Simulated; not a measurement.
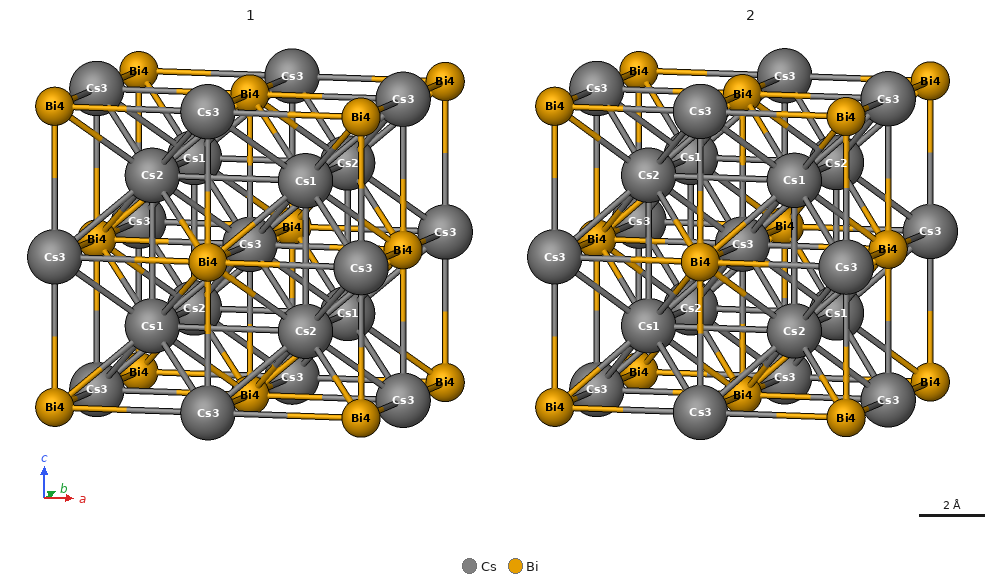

Two geometries of crystalline Cs₃Bi (built on the database structure type) at its r2SCAN-relaxed geometry: one is the relaxed structure, the other was perturbed away from it. Style: ball-and-stick. Shown: the conventional cell (4 times the calculation's cell), slightly off an axis. Lengths and directions refer to the drawn axes.

Computed with DFT, r2SCAN, plane waves, PAW. (plane-wave cutoff 500 eV; k-point mesh 6 × 6 × 6; occupations fixed; no spin polarisation)

> Which is the distorted one, and what does the distortion cost?

Structure 1 is the perturbed one. The cell is strained by +5.1 % along a and none across it (volume +5.1 %). The atoms were relaxed with r2SCAN under that strain, and this is a single point on that geometry. Near-neighbour distances before and after: Cs–Cs 4.680 → 4.680 to 4.920 Å, Bi–Cs 4.680 → 4.680 to 4.920 Å, Cs–Cs 4.053 → 4.124 Å, Bi–Cs 4.053 → 4.124 Å. The space group (tolerance 0.01 Å) goes from Fm-3m (No. 225) to I4/mmm (No. 139). Energy change: +4.3 meV per atom. Pressure: 0.0 GPa before, −0.4 GPa after. All forces vanish by symmetry. The band gap: 0.81 eV before, 0.62 eV after.

Timing: of two timed runs behind this (r2SCAN single point; inputs of 4 atoms), the shorter took 4.7 s of wall time and the longer 9.1 s, on 4 threads of Arm Neoverse V1. Launch command: `dft run input.yaml --threads 4 --pin off --max-ram 4608MiB --backend cpu --events-out ev --progress --plain --runs-dir out`. The hosts were shared, and the program was a development build.
